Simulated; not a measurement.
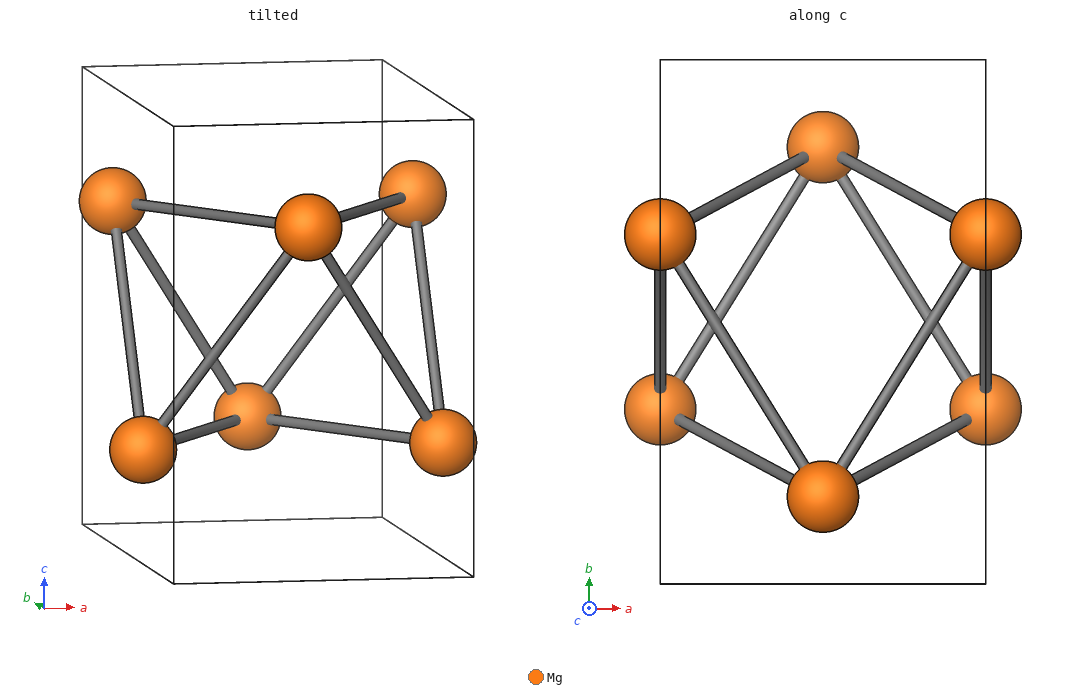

The crystal in a ball-and-stick representation, seen slightly off an axis and along the c axis. One conventional unit cell is framed, with atoms on its boundary repeated.

The cell is given by a = 3.45 Å, b = 5.56 Å, c = 5.21 Å, α = 90.00°, β = 90.00°, γ = 90.00°.

Pairs joined by sticks: Mg–Mg up to 3.44 Å (cut-off distances).

> Determine the atoms per cell.

4 (magnesium), counting shared atoms by their share.

> To which lattice type does it belong?

Base-centred orthorhombic.

> What is the Hermann-Mauguin symbol of the space group?

Cmcm (No. 63), with Mg on 4c.

It goes back to a structure as deposited in the Crystallography Open Database. The cell was then strained or its atoms displaced on purpose. A calculation with the program used it as input.

The PBEsol single point behind this (2 atoms in its input) took 16 s of wall time on one thread of Arm Neoverse V2, with a peak memory of 0.53 GiB. The host was shared with other jobs. The program was a development build.
